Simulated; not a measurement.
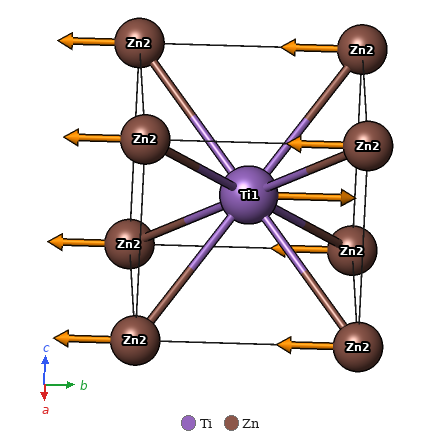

The system is TiZn (Pm-3m, No. 221; 2 atoms in the cell); the picture shows the reference structure; orange arrows give the pattern of the mode. The energy is mapped over a normal mode and a strain (zone-centre modes of the 2-atom cell of this scan) (x, y and z along the cube axes). First axis: amplitude of mode 5 (234 cm⁻¹), largest displacement in the unstrained cell. Second axis: equal normal strain along x, y and z. Nothing is relaxed (the pattern is fixed in fractional coordinates). The scan uses a 5 × 5 grid; 15 points were computed and 10 follow by symmetry. Points are written as (first, second). All energies are given in meV per cell relative to the lowest grid point. Method: DFT r2SCAN, scalar-relativistic, plane waves, PAW. Settings: cutoff 520 eV, k-mesh 14×14×14, gaussian smearing 0.15 eV, no spin polarisation.

Its coordinates:

```xyz
2
Lattice="3.1214 0.0000 0.0000 0.0000 3.1214 0.0000 0.0000 0.0000 3.1214" Properties=species:S:1:pos:R:3 pbc="T T T"
Ti    1.5607    1.5607    1.5607
Zn    0.0000    0.0000    0.0000
```

The input of one point:

```yaml
crystal:
  lattice:
    - [3.1214322855, 0.0, 0.0]
    - [0.0, 3.1214322855, 0.0]
    - [0.0, 0.0, 3.1214322855]
  atoms:
    - { symbol: Ti, position: [0.5, 0.5, 0.5] }
    - { symbol: Zn, position: [0.0, 0.0, 0.0] }
basis:
  ecutwfc: 520.0
kpoints:
  mp_grid: { grid: [14, 14, 14] }
hamiltonian:
  xc: r2scan
scf:
  occupations: { method: gaussian, width: 0.15 }
output:
  forces: true
  stress: true
  eigenvalues: true
  write_density: true
  write_potential: true
  elf: true
  volumetric_format: npy
```

Range: amplitude of mode 5 (234 cm⁻¹), largest displacement in the unstrained cell from −0.134 to 0.134 Å; equal normal strain along x, y and z from −2.50 to 2.50 %.

Predict the map.

The lowest grid point is at (0.000 Å, 0.00 %). No other kind of well shows on this grid. The highest grid point, (−0.134 Å, −2.50 %), lies 258 meV above the lowest.

| second ↓, first → | −0.134 | −0.067 | 0.000 | 0.067 | 0.134 |
| --- | --- | --- | --- | --- | --- |
| 2.50 | 183 | 91 | 61 | 91 | 183 |
| 1.25 | 152 | 50 | 16 | 50 | 152 |
| 0.00 | 152 | 38 | 0 | 38 | 152 |
| −1.25 | 185 | 59 | 18 | 59 | 185 |
| −2.50 | 258 | 119 | 73 | 119 | 258 |

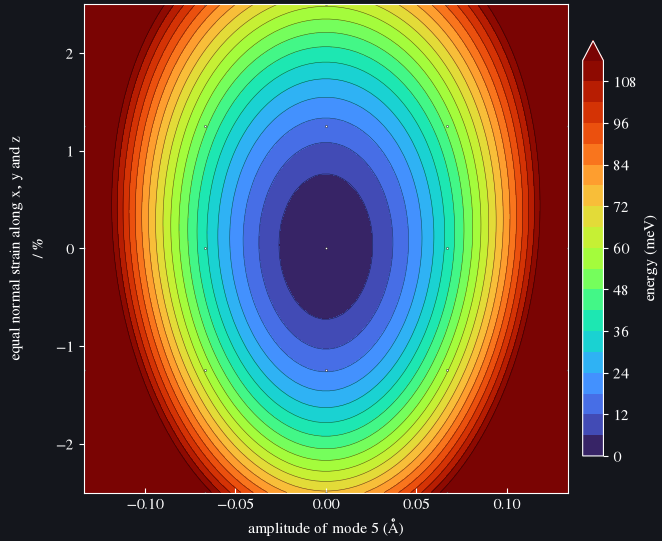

Drawn: filled contours, dots at the grid points, one colour for all values above the top of the scale. Between grid points the surface is interpolated.

Each point was launched as `dft run input.yaml --threads 1 --pin off --max-ram 2048MiB --backend cpu --events-out ev --progress --plain --runs-dir out`. The whole map (15 points run) took 6.1 min on 1 thread of AMD EPYC 7R43 64-Core Processor (Zen 3), with other jobs on the host.
